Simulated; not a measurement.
# Run report: ScAlN2, geometry relaxation (part 1 of 3)

The run: geometry relaxation of ScAlN2 (8 atoms in the cell). Method and program: DFT PBEsol, scalar-relativistic, plane waves, PAW, no spin polarisation.

The structure derives from a Materials Project entry.

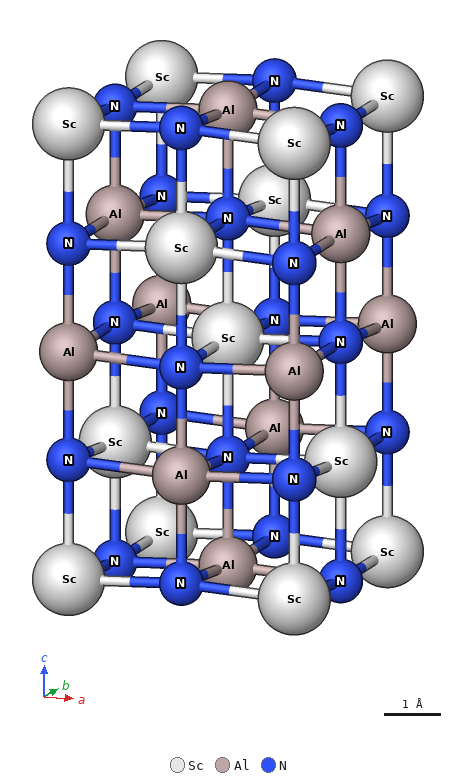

Figure 1. The structure as given in the input (ball-and-stick view of the cell 2 times as large as that of the calculation, set on its symmetry axes, seen slightly off an axis). An atom can appear more than once, as a periodic image.

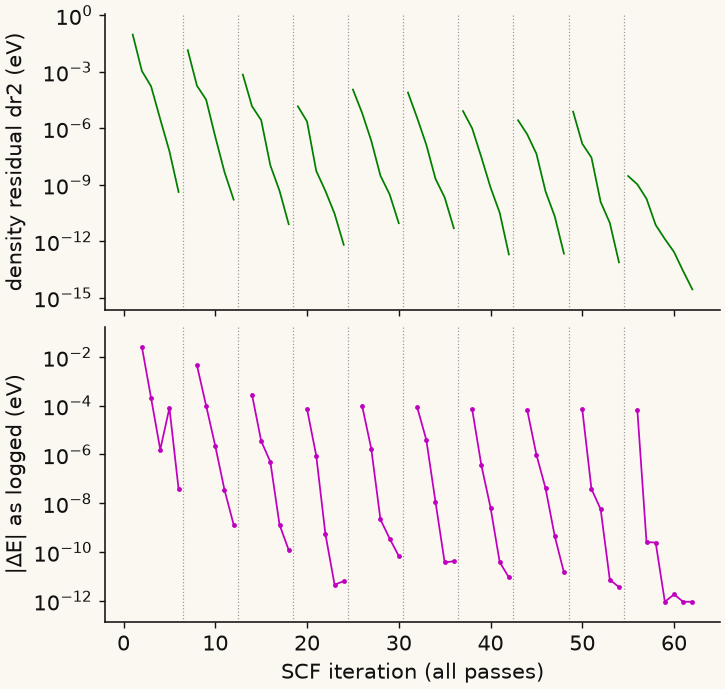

Figure 2. Convergence of the self-consistent field: density residual dr2 and size of the energy change against the SCF iteration. The dotted lines part the SCF passes of the relaxation: geometry steps, rejected trials and re-solves on a re-selected basis. The 10 passes take 6 to 8 iterations each, 62 in all.

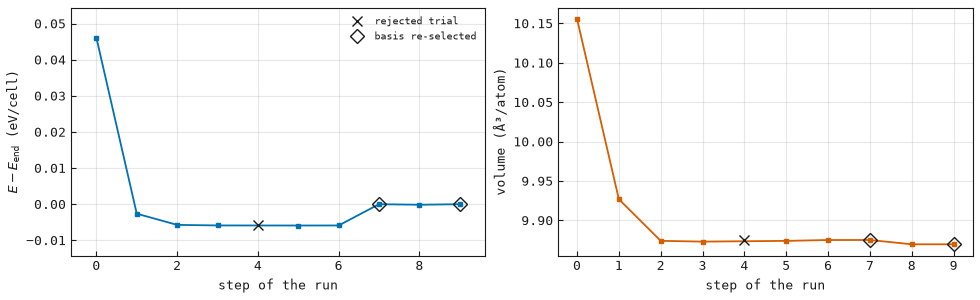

Figure 3. Progress of the relaxation, step by step (the first geometry is step 0 here and step 1 in the log).

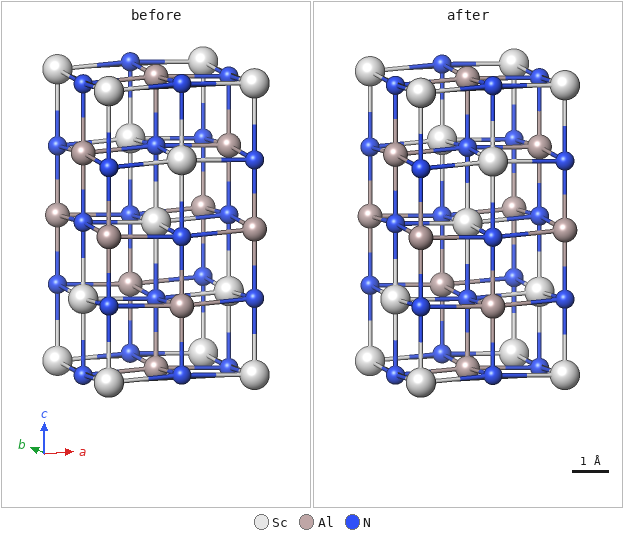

Figure 4. Before (left) and after (right) the relaxation, at one scale (ball-and-stick view of the cell 2 times as large as that of the calculation, set on its symmetry axes, seen slightly off an axis). The largest moves relative to the cell, 0.008 Å, are those of N5, N6, N7 and N8. Sc and Al stay in place. The volume changes by −2.8 %, with a = b 4.399 → 4.350 Å (−1.1 %), c 8.397 → 8.346 Å (−0.6 %). Among the contacts that change: Al3–N6 2.202 → 2.177 Å, Sc1–N5 2.204 → 2.183 Å. The space group stays I4_1/amd (No. 141). Over 7 geometry steps the energy falls by 46.3 meV per cell of the calculation. Largest force component: 0.12 eV/Å at the start, under 0.0001 eV/Å at the end. Pressure: −6.01 GPa at the start and 0.00 GPa at the end. The line search rejected the trial step at point 4 (counted from 0) and went back. The energy change given includes the shifts at the re-selections in mid-walk, which come without any move. A last SCF at the same geometry on a re-selected plane-wave basis shifts the energy by +0.1 meV per cell of the calculation. (Atoms are counted from 1 in the order of the input.)

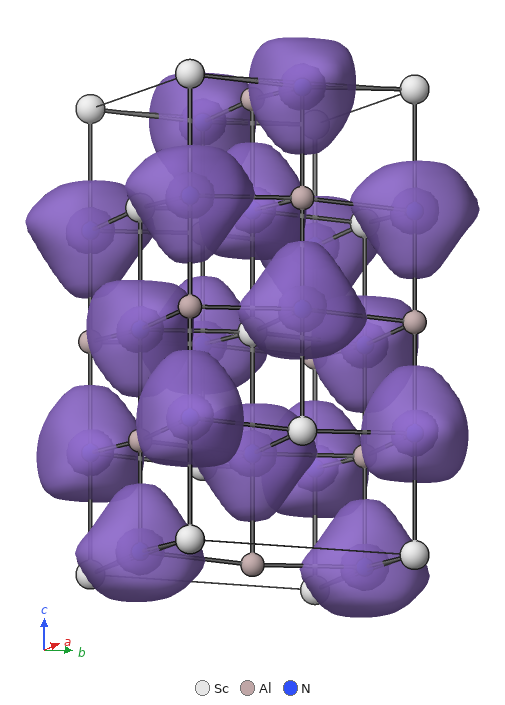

Figure 5. Isosurface of the electron localisation function at 0.65 (purple), seen at an oblique angle. Only the valence region is drawn (cores and ρ < 0.01 e/Å³ removed). Sticks mark near contacts. The outline is the cell set on symmetry axes. Along the contacts the grid gives the following. Al–N (1.99 Å): the ELF is about 0.85 at the midpoint. Sc–N (2.18 Å): the ELF is about 0.20 at the midpoint. In a PAW calculation such maps are meaningful between the atoms, not at the nuclei.

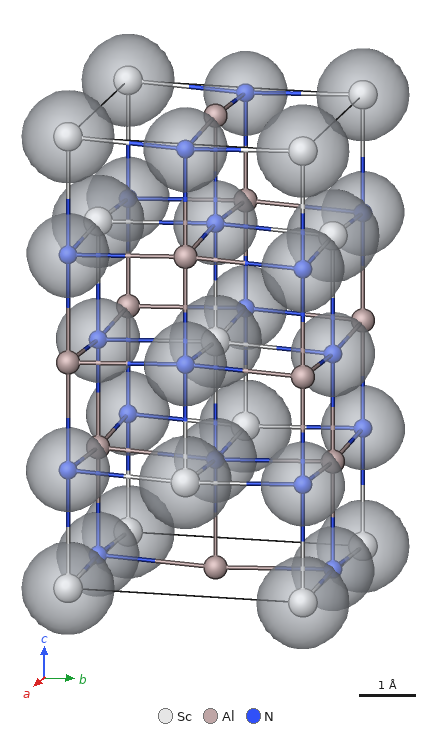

Figure 6. Isosurface of the valence pseudo-density at 1 e/Å³ (grey), seen slightly off an axis. Sticks mark near contacts. The outline is the cell set on symmetry axes. At this value the density breaks into separate islands; it holds about 60 % of the electrons treated as valence (semicore included). It is pinched off along the Al–N (1.99 Å), Sc–N (2.18 Å) and Al–N (2.18 Å) contacts. On the grid the lowest density along these lines, outside the cores, is 0.48 e/Å³ (Al–N, 1.99 Å), 0.48 e/Å³ (Sc–N, 2.18 Å) and 0.29 e/Å³ (Al–N, 2.18 Å).

These pictures come from the run below.

**Input file**
```yaml
crystal:
  lattice:
    - [-2.199484, 2.199484, 4.1986215]
    - [2.199484, -2.199484, 4.1986215]
    - [2.199484, 2.199484, -4.1986215]
  atoms:
    - { symbol: Sc, position: [0.75, 0.25, 0.5] }
    - { symbol: Sc, position: [0.0, 0.0, 0.0] }
    - { symbol: Al, position: [0.25, 0.75, 0.5] }
    - { symbol: Al, position: [0.5, 0.5, 0.0] }
    - { symbol: "N", position: [0.487514, 0.987514, 0.5] }
    - { symbol: "N", position: [0.262486, 0.262486, 0.0] }
    - { symbol: "N", position: [0.012486, 0.512486, 0.5] }
    - { symbol: "N", position: [0.737514, 0.737514, 0.0] }
basis:
  ecutwfc: 420
kpoints:
  mp_grid: { grid: [10, 10, 10] }
hamiltonian:
  xc: pbesol
scf:
  occupations: { method: gaussian, width: 0.02 }
output:
  forces: true
  stress: true
  eigenvalues: true
  write_density: true
  write_potential: true
  elf: true
  volumetric_format: npy
relax:
  adjacent_minimum: "off"
  f_tol: 0.005
  max_steps: 80
  cell: { stress_tol: 0.05 }
```

Command:
```bash
dft run input.yaml --threads 2 --pin off --max-ram 5120MiB --backend cpu --events-out ev --progress --plain --runs-dir out
```

**Output**
```
Engine: dft, x86_64-unknown-linux-gnu
Pseudopotentials: kind: paw
Pseudopotential: Sc, paw, valence charge 11, recommended cutoff 420 eV (normal), Sc.paw
Pseudopotential: Al, paw, valence charge 3, recommended cutoff 420 eV (normal), Al.paw
Pseudopotential: N, paw, valence charge 5, recommended cutoff 420 eV (normal), N.paw
Functional definition: PBEsol
  exchange = pbesol_x
  correlation = pbesol_c
Crystal: 8 atoms, lattice volume = 81.247 Å³
Basis set: ecut = 420 eV, 1599 PW (Γ), exchange–correlation on 72×72×72 points (8 copies of the dense FFT grid, shifted against one another)
Bands: 32, of which v1, the nominal top of the filled ones, is band 24 counted from 1 (23 counted from 0)
Symmetry: 16 space group operations
Space group: I41/amd (ITA 141), of the structure as read, at distance tolerance 4.3e-5 Å
k-points: 102 of 1000
Non-local potential: Sc, projectors of the file, l = 0: 3, l = 1: 2, l = 2: 3, l = 3: 1
Non-local potential: Al, projectors of the file, l = 0: 2, l = 1: 2, l = 2: 1
Non-local potential: N, projectors of the file, l = 0: 2, l = 1: 2, l = 2: 1
PAW form: soft (Blöchl's): semilocal exchange-correlation on the pseudo side does not see the compensation charge
PAW frozen core: Sc, regenerated for the run's functional, and the local potential with it (the file was generated under x = pbe(κ = 0.804, μ = 0.2195149727645171), c = pbe(β = 0.06672455060314922))
PAW frozen core: Al, regenerated for the run's functional, and the local potential with it (the file was generated under x = pbe(κ = 0.804, μ = 0.2195149727645171), c = pbe(β = 0.06672455060314922))
PAW frozen core: N, regenerated for the run's functional, and the local potential with it (the file was generated under x = pbe(κ = 0.804, μ = 0.2195149727645171), c = pbe(β = 0.06672455060314922))
PAW one-centre angular grid: Sc, 590 points (default); XC on 64 Gauss nodes
PAW one-centre angular grid: Al, 110 points (default); XC on 64 Gauss nodes
PAW one-centre angular grid: N, 110 points (default); XC on 64 Gauss nodes
Initial density: superposition of atomic densities (neutral atoms: chi_scale 0, normalization atom), corrected by the library's trained network
Initial wavefunctions: pseudopotential atomic-orbital guess
Functional: x = pbesol(κ = 0.804, μ = 0.12345679012345678), c = pbesol(β = 0.046)
SCF iter   1: F=—  HF=-6798.431791 eV  |F-HF|=—  |Δ(HF+E_count)|=         —  Δρ=1.11e-2  dr2=9.39e-2  ethr=1.77e-3  ⟨swp⟩=6.4  Hψ=14617  notcnv=0  defer=2
preconditioner: auto → none  [insulator: Δε(μ)=0.765 eV  Ē_g=15.642 eV  σ=0.020 eV  W_gap=1.00  n_scr=14 (ndim 8)  ℏωp=27.3 eV  f_vac=0.000  D(μ)=0.00/eV (n_scr^D=0)  ε∞_Penn≈4.1]
SCF iter   2: F=—  HF=-6798.405888 eV  |F-HF|=—  |Δ(HF+E_count)|=   2.59e-2  Δρ=1.63e-3  dr2=1.09e-3  ethr=1.96e-4  ⟨swp⟩=2.0  Hψ=5826  notcnv=0  defer=278
SCF iter   3: F=—  HF=-6798.405680 eV  |F-HF|=—  |Δ(HF+E_count)|=   2.08e-4  Δρ=7.27e-4  dr2=1.68e-4  ethr=2.27e-6  ⟨swp⟩=2.1  Hψ=4092  notcnv=0  defer=278
SCF iter   4: F=—  HF=-6798.405682 eV  |F-HF|=—  |Δ(HF+E_count)|=   1.59e-6  Δρ=1.09e-4  dr2=3.02e-6  ethr=3.51e-7  ⟨swp⟩=2.6  Hψ=4678  notcnv=0  defer=278
SCF iter   5: F=—  HF=-6798.405600 eV  |F-HF|=—  |Δ(HF+E_count)|=   8.14e-5  Δρ=1.56e-5  dr2=6.04e-8  ethr=6.28e-9  ⟨swp⟩=2.5  Hψ=4964  notcnv=0  defer=278
SCF iter   6: F=-6798.405600 eV  HF=-6798.405600 eV  |F-HF|=1.71e-10  |Δ(HF+E_count)|=   3.76e-8  Δρ=1.23e-6  dr2=4.13e-10  ethr=1.26e-10  ⟨swp⟩=9.5  Hψ=18792  notcnv=0
SCF 1 converged in 6 iterations: F = -6798.405600 eV  dr2 = 4.13e-10
  greatest PAW one-centre occupation: 0.998 electrons in one spin orbital (limit 2), on the Sc atom at site 1 (counted from 0), in its partial waves of l = 0
relax step   1: F+E_penalty+E_count = -6798.40560015 eV  Δ(F+E_penalty+E_count) = +0.000e0 eV  max|allowed force component| = 1.235e-1 eV/Å  Δτ_max = 0.0000 Å  P = -6.006 GPa  Ω = 81.247 Å³  (6 SCF iters, dr2 threshold 1.00e-7 eV, accepted)
Crystal: 8 atoms, lattice volume = 79.415 Å³
Basis set: ecut = 420 eV, 1557 PW (Γ), exchange–correlation on 72×72×72 points (8 copies of the dense FFT grid, shifted against one another)
Initial density: handed on by an earlier stage of this run
Initial wavefunctions: those handed on with the density
iter 1 solved again at ethr=2.85e-5 eV; its pass at ethr=3.10e-3 eV (dr2=1.37e-2 eV) is discarded
SCF iter   1: F=—  HF=-6798.458997 eV  |F-HF|=—  |Δ(HF+E_count)|=         —  Δρ=3.71e-3  dr2=1.39e-2  ethr=2.85e-5  ⟨swp⟩=2.1  Hψ=18103  notcnv=0
preconditioner: auto → none  [insulator: Δε(μ)=0.897 eV  Ē_g=15.819 eV  σ=0.020 eV  W_gap=1.00  n_scr=14 (ndim 8)  ℏωp=27.6 eV  f_vac=0.000  D(μ)=0.00/eV (n_scr^D=0)  ε∞_Penn≈4.1]
SCF iter   2: F=—  HF=-6798.454456 eV  |F-HF|=—  |Δ(HF+E_count)|=   4.54e-3  Δρ=7.23e-4  dr2=1.82e-4  ethr=2.85e-5  ⟨swp⟩=2.6  Hψ=5761  notcnv=0
SCF iter   3: F=—  HF=-6798.454355 eV  |F-HF|=—  |Δ(HF+E_count)|=   1.01e-4  Δρ=2.96e-4  dr2=3.29e-5  ethr=3.80e-7  ⟨swp⟩=2.2  Hψ=4777  notcnv=0
iter 4 did not close the SCF: its close was put off for the readings that it lacked (scf_convergence_deferred on its scf_iter line)
SCF iter   4: F=-6798.454352 eV  HF=-6798.454353 eV  |F-HF|=1.18e-7  |Δ(HF+E_count)|=   2.21e-6  Δρ=2.83e-5  dr2=3.49e-7  ethr=6.86e-8  ⟨swp⟩=2.0  Hψ=4883  notcnv=0
iter 5 did not close the SCF: its close was put off for the readings that it lacked (scf_convergence_deferred on its scf_iter line)
SCF iter   5: F=-6798.454353 eV  HF=-6798.454353 eV  |F-HF|=2.81e-10  |Δ(HF+E_count)|=   3.56e-8  Δρ=3.35e-6  dr2=4.78e-9  ethr=7.27e-10  ⟨swp⟩=2.1  Hψ=5489  notcnv=0
SCF iter   6: F=-6798.454353 eV  HF=-6798.454353 eV  |F-HF|=5.64e-11  |Δ(HF+E_count)|=   1.32e-9  Δρ=8.38e-7  dr2=1.62e-10  ethr=9.96e-12  ⟨swp⟩=5.0  Hψ=16289  notcnv=0
SCF 2 converged in 6 iterations: F = -6798.454353 eV  dr2 = 1.62e-10
relax step   2: F+E_penalty+E_count = -6798.45435256 eV  Δ(F+E_penalty+E_count) = -4.875e-2 eV  max|allowed force component| = 8.168e-3 eV/Å  Δτ_max = 0.0074 Å  P = -1.082 GPa  Ω = 79.415 Å³  energy of the carried Pulay correction = +5.559e-3 eV  (6 SCF iters, dr2 threshold 8.00e-7 eV, accepted)
Crystal: 8 atoms, lattice volume = 78.992 Å³
Basis set: ecut = 420 eV, 1541 PW (Γ), exchange–correlation on 72×72×72 points (8 copies of the dense FFT grid, shifted against one another)
iter 1 solved again at ethr=1.38e-6 eV; its pass at ethr=3.10e-3 eV (dr2=6.60e-4 eV) is discarded
```

A run of the PBEsol cell relaxation behind this (8 atoms in its input) took 3.8 min of wall time on 2 threads of Intel Xeon at 2.5 GHz (Skylake/Cascade Lake), with a peak memory of 0.57 GiB. The host was shared, so the time is rough. The program was a development build.
